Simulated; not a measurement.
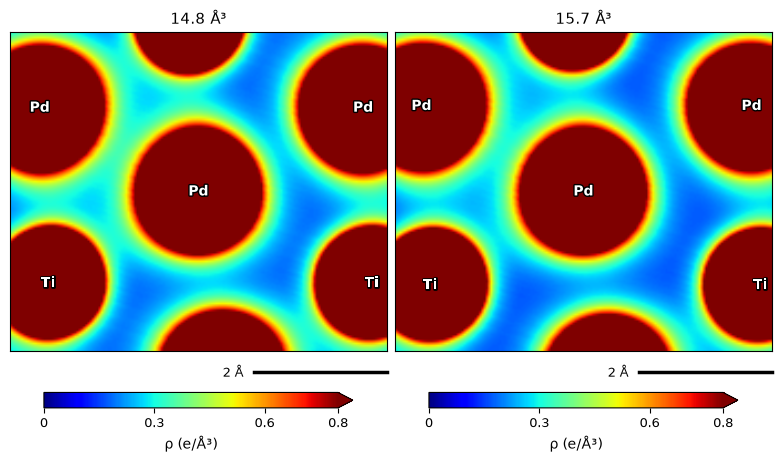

TiPd$_{2}$. The valence charge density (pseudo) of cells scaled evenly to different volumes (given per atom above each panel), on the (11̄0) plane of each (indices in the axes of the cell below), at one length scale and on one colour scale.

A structure from a database of computed crystals, not necessarily the ambient phase.

Theory: Kohn-Sham DFT of a periodic cell, r2SCAN, built-in PAW.

In a PAW calculation such maps are meaningful between the atoms, not at the nuclei.

The largest cell:

```cif
data_structure
_symmetry_space_group_name_H-M 'P 1'
_symmetry_Int_Tables_number 1
_cell_length_a 4.9617
_cell_length_b 4.9617
_cell_length_c 4.9617
_cell_angle_alpha 141.462
_cell_angle_beta 141.462
_cell_angle_gamma 55.640
_cell_volume 47.06
loop_
_atom_site_label
_atom_site_type_symbol
_atom_site_fract_x
_atom_site_fract_y
_atom_site_fract_z
_atom_site_occupancy
Pd1 Pd 0.34314 0.34314 0.00000 1
Pd2 Pd 0.65686 0.65686 0.00000 1
Ti1 Ti 0.00000 0.00000 0.00000 1
```

| volume (Å³/atom) | Ti–Pd contact in the plane (Å) | ρ at its midpoint (e/Å³) | pressure (GPa) | 
| --- | --- | --- | --- |
| 14.75 | 2.639 | 0.333 | 6.3 | 
| 15.37 | 2.676 | ? | ? | 
| 15.69 | 2.694 | 0.304 | −4.9 | 

### Estimate the missing row, and compare with the calculation.

Over the known rows ln ρ falls by 1.66 per Å of Ti–Pd distance (the line through the two), which gives 0.313 e/Å³ at 2.676 Å; the calculation gives 0.313 e/Å³. For the pressure, a straight line in volume between the neighbouring rows gives −1.1 GPa; the calculation gives −1.6, lower because pressure rises ever faster on compression.

Cost: 3 timed runs behind this (r2SCAN single point; inputs of 3 atoms) took 12 to 13 s of wall time each, on 2 threads of AMD EPYC 7R43 (Zen 3). Launch command: `dft run input.yaml --threads 2 --pin off --max-ram 5632MiB --backend cpu --events-out ev --progress --plain --runs-dir out`. The hosts were shared with other jobs. The program was a development build.
